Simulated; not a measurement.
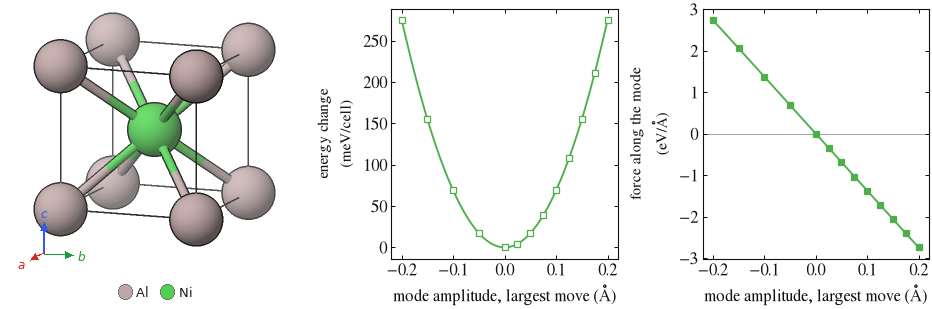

How it was computed, with an electronic-structure code: a normal mode of the cell frozen into a crystal at growing amplitude, by plane-wave density functional theory with PAW datasets, free energies less that of the undisturbed cell; scalar-relativistic. Level: r2SCAN, no spin polarisation.

```tsv
setting	value
wave cutoff	500 eV
k mesh	20×20×20
occupations	Gaussian
smearing width	0.15 eV
k shift	(0, 0, 0) (mesh steps)
start	relaxed
```

The given structure:
```
CELL_PARAMETERS angstrom
2.02239 -2.02217 0.00000
2.02239 2.02217 0.00000
0.00000 0.00000 2.87002
ATOMIC_POSITIONS crystal
Al 0.00000 0.00000 0.00000
Ni 0.50000 0.50000 0.50000
```

Displacement pattern for amplitude 1 (x, y, z for each atom, in the order of the cell):
```tsv
atom	x	y	z
Al1	0.71	0.71	0.00
Ni2	-0.33	-0.33	0.00
```

Caption: Energy change and force along the mode against mode amplitude for AlNi, space group P4/mmm (No. 123). The cell is drawn beside the plot.

The points at mode amplitude −0.15, −0.05, 0.1 and 0.2 follow from computed ones by symmetry.

The energy rises on both sides of the starting structure, which is therefore a minimum along this path. The energy change is 275.0 meV/cell at mode amplitude −0.200 Å and 275.0 meV/cell at 0.200 Å; the lowest computed point is at mode amplitude 0.000 Å (0.0 meV/cell), in a single well. The force along the mode falls from 2.74 eV/Å at mode amplitude −0.200 Å to −2.74 eV/Å at 0.200 Å, and changes sign near 0.000 Å. The harmonic force constant k (E = k x²/2 near the start) is 13.8 eV/Å². The phonon wavenumber is 308 cm⁻¹.

Note: no spin polarisation, a magnetic state may lie lower.

Timing: 9 of the runs behind this (r2SCAN single point; inputs of 2 atoms) needed 48 s to 3.3 min of wall time each (median 63 s), on 1 to 2 threads of AMD EPYC (Zen 3) or virtual AMD Turin (Zen 5). Launch command of the longest: `dft run input.yaml --threads 1 --pin off --max-ram 2560MiB --backend cpu --events-out ev --progress --plain --runs-dir out`. The hosts were shared, so the times are rough. The program was a development build.
